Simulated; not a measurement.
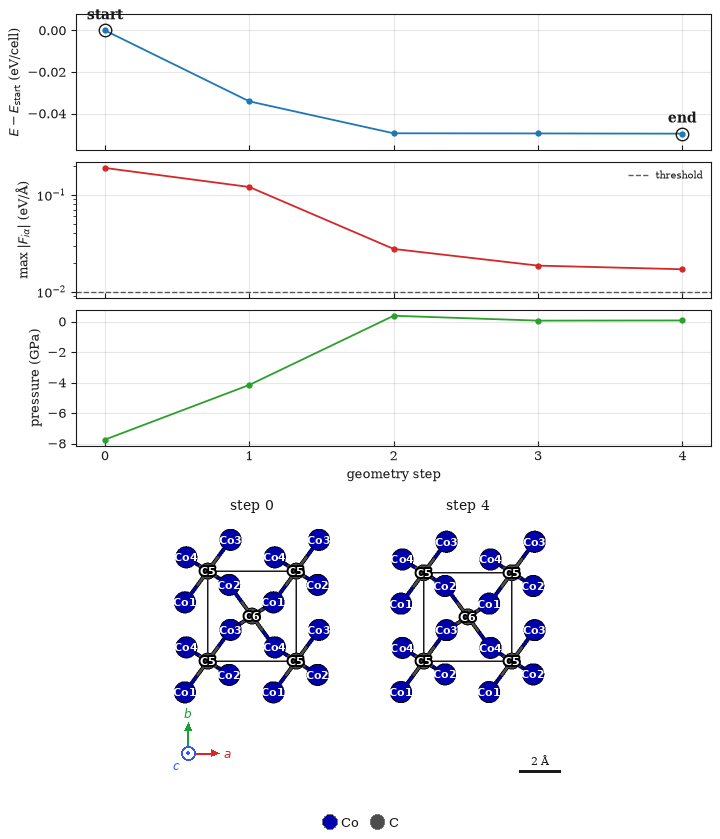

First and last geometry of a relaxation of crystalline Co2C (set up in Pnnm), with the history of the run. The picture is a ball-and-stick view of the cell of the calculation, seen along the c axis.

Case: antiferromagnetic in the cell, signs +--+.

Level of theory: DFT PBE, scalar-relativistic, plane waves, PAW. Settings: plane-wave cutoff 420 eV; k-point mesh 8 × 8 × 12; occupations gaussian; smearing width 0.1 eV; collinear spin; cell and atoms relaxed; force threshold 0.01 eV/Å; at most 60 steps.

Q: Did the run converge, and what did it change?

A: The run was cut off at its time limit before it had confirmed the relaxation, so the last structure need not be the relaxed one. The largest moves relative to the cell, 0.014 Å, are those of Co1, Co2, Co3 and Co4. Co4 goes along −b. C stays in place. The drawn cell changes as follows: a 4.371 → 4.354 Å (−0.4 %), b 4.447 → 4.366 Å (−1.8 %), c 2.897 → 2.872 Å (−0.9 %); the volume changes by −3.0 %. Near-neighbour distances that change, for instance: Co1–Co3 2.515 → 2.480 Å, Co1–C6 1.918 → 1.897 Å, Co1–C5 1.911 → 1.897 Å. The space group stays Pnnm (No. 58). After 4 geometry steps the energy has fallen by 49.7 meV per cell of the calculation. The largest force component goes from 0.19 to 0.017 eV/Å. The pressure goes from −7.74 to 0.08 GPa. The program noted that the starting moments weren't kept.

Cost: the PBE cell relaxation behind this (6 atoms in its input) was stopped at its time limit after 6.6 min of wall time on 2 threads (processor not recorded). The program was a development build.
